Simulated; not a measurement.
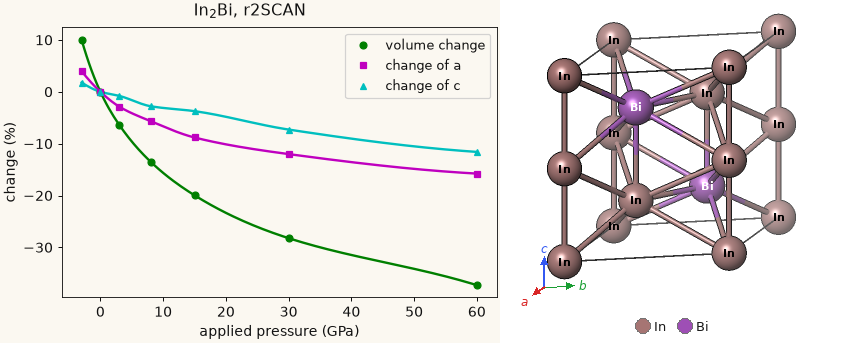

The picture above shows the volume change, change of a and change of c against applied pressure for In₂Bi, space group P6_3/mmc (No. 194). The conventional cell is drawn beside the plot.

Starting cell:
```
CELL_PARAMETERS angstrom
5.64130 0.00000 0.00000
-2.82060 4.88550 0.00000
0.00000 0.00000 6.35940
ATOMIC_POSITIONS crystal
In 0.00000 0.00000 0.00000
In 0.00000 0.00000 0.50000
In 0.33333 0.66667 0.75000
In 0.66667 0.33333 0.25000
Bi 0.33333 0.66667 0.25000
Bi 0.66667 0.33333 0.75000
```

How it was computed, with an electronic-structure code: volume, enthalpy and cell of a crystal along a series of hydrostatic pressures at zero temperature, keeping its symmetry; changes are against the given cell; the k mesh follows the cell and the gap; plane waves with PAW datasets, Γ-centred k mesh. Level: r2SCAN, no spin polarisation.

wave cutoff 500 eV; occupations Gaussian; k mesh at zero pressure 6×6×6; smearing width at zero pressure 0.1 eV.

The change of b equals the change of a.

Question: What does the volume change do across the range?

Answer: It falls from 10.06 % at applied pressure −3 GPa to −37.28 % at 60 GPa.

Question: Read off the course of the change of a.

Answer: It falls from 3.98 % at applied pressure −3 GPa to −15.77 % at 60 GPa.

The computed values:

```csv
applied pressure (GPa),volume change (%),change of a (%),change of c (%)
-3,10.06,3.98,1.79
0,0.00,0.00,0.00
3,-6.37,-2.86,-0.78
8,-13.48,-5.66,-2.78
15,-19.95,-8.81,-3.73
30,-28.22,-12.01,-7.28
60,-37.28,-15.77,-11.59
```

Cost: 7 timed runs behind this (inputs of 6 atoms) needed 2 to 6.7 min of wall time each (median 5.8 min), on one thread of Arm Neoverse V1. For example: r2SCAN cell relaxation, 5 min. Launch command: `dft run input.yaml --threads 1 --pin off --max-ram 2560MiB --backend cpu --events-out ev --progress --plain --runs-dir out`. The hosts were shared, and the program was a development build.
